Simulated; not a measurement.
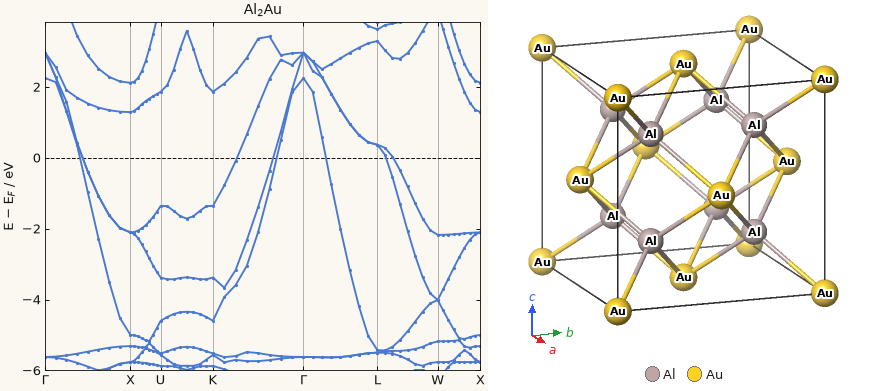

Band structure of Al₂Au, space group Fm-3m (No. 225), 3 atoms in the cell, beside the structure. DFT, PBE, all-electron PAW with datasets made for the crystal, scalar-relativistic, no spin polarisation, 10×10×10 k mesh, 260 eV cutoff, Fermi-Dirac smearing of 0.03 eV. Energies are counted from the Fermi level. The path runs straight from each named point to the next.

A metal: 3 bands cross the Fermi level along this path. Bands cross the Fermi level on Γ–X, K–Γ, Γ–L and L–W, and not on X–U, U–K and W–X. At X the nearest levels lie 2.11 eV below and 1.29 eV above the Fermi level.

Spin-orbit coupling is left out, which matters for Au.

Run time: the run behind this (3 atoms in its input) took 20 s (wall time) on one thread (processor not recorded). The program was a development build.
